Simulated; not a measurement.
# CaH2O2: what the fields show

```xyz
5
Lattice="3.5890 0.0000 0.0000 -1.7945 3.1082 0.0000 0.0000 0.0000 4.9110" Properties=species:S:1:pos:R:3 pbc="T T T"
Ca    0.0000    0.0000    0.0000
O     1.7945    1.0360    1.1497
O     0.0000    2.0721    3.7613
H     1.7945    1.0360    2.1044
H     0.0000    2.0721    2.8066
```

Space group P-3m1; not relaxed (largest force 0.8 eV/Å); computed pressure about 3 GPa in this cell.

All numbers below come from an electronic-structure code Kohn-Sham DFT of a periodic cell, PBE, built-in PAW.

Core electrons are frozen (PAW), and the valence fields are smoothed inside the atomic spheres.

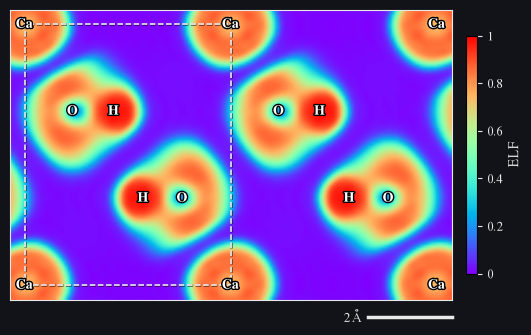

Figure 1. ELF on the (110) plane of the conventional cell.

What do the fields say about this system?

The section cuts through Ca, O and H sites. O–H (0.95 Å): the ELF climbs to about 1 towards the hydrogen, as it does in any bond to H; an ordinary covalent bond to hydrogen. Ca–O (2.37 Å): the ELF is about 0.10 at the midpoint (a closed-shell, largely ionic contact). The features right at Ca lie inside the PAW spheres, where the map follows smoothed inner orbitals and isn't to be read closely.

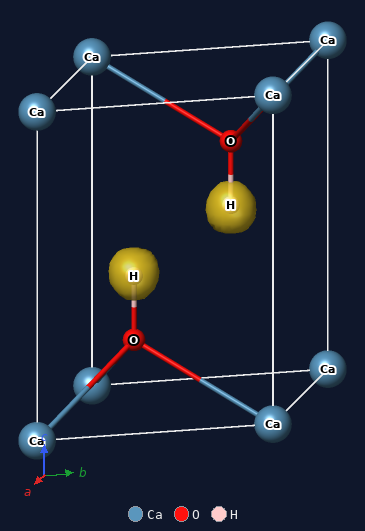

Figure 2. Isosurface of the ELF at 0.9 (yellow), seen slightly off an axis. Core shells and regions of very low density are left out. Sticks mark near contacts.

Where are the electrons localised?

The ELF exceeds this value in two regions around hydrogen nuclei, counted in one cell of 5 atoms. Any copies at cell faces, edges or corners count once.

Does the calculation give a band gap?

It is gapped, with a Kohn–Sham gap of 4.3 eV on the k-point mesh (the band edges may lie off the mesh, which would make the gap smaller).

Cost: the PBE single point behind this (5 atoms in its input) took 2.4 s of wall time on 2 threads of Intel Xeon at 2.7 GHz, with a peak memory of 0.37 GiB. Launch command: `dft run input.yaml --threads 2 --pin off --max-ram 5120MiB --backend cpu --events-out ev --progress --plain --runs-dir out`. The host was shared, and the program was a development build.
